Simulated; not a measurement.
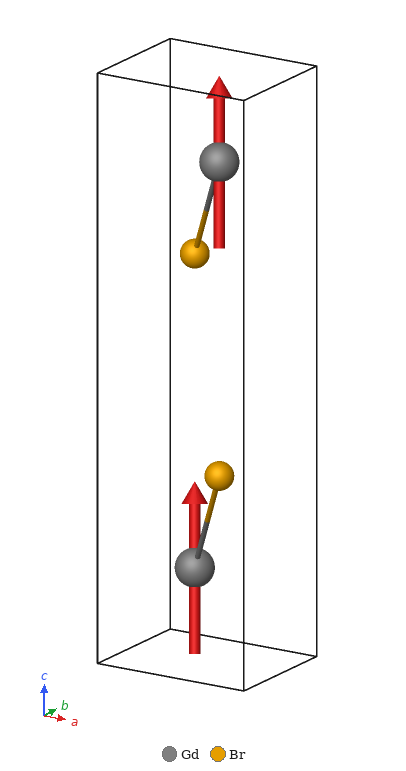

Drawn in the ball-and-stick manner and seen slightly off an axis. The parallelepiped is the simulation cell. Arrows are the site magnetic moments above 0.25 μB (those induced on non-metal atoms are left out); longer means larger, and red and blue are up and down (without spin-orbit coupling the axis itself is arbitrary).

This is the state reached for GdBr. Run with DFT PBEsol, scalar-relativistic, plane waves, PAW and these settings: a 420 eV plane-wave basis, a 10×10×4 grid in reciprocal space, Gaussian smearing of 0.05 eV, collinear spins.

### Describe the spin arrangement.

Ferromagnetic (within this cell). Site moments: 2 Gd +7.2 μB. The net spin moment of the whole cell is 15.6 μB, including what lies between the atoms and on sites without an arrow.

The initial geometry was a structure listed in the Materials Project. Earlier steps of the study may have refined or changed the cell and positions. It was run through an electronic-structure code as a DFT input.

Time and hardware: the run behind this (4 atoms in its input, 2 SCF iterations) took 67 s on 4 threads (processor not recorded). Command: `dft run input.yaml --threads 4 --pin off --max-ram 4096MiB --backend cpu --events-out ev --progress --plain --runs-dir out`. The program was a development build.
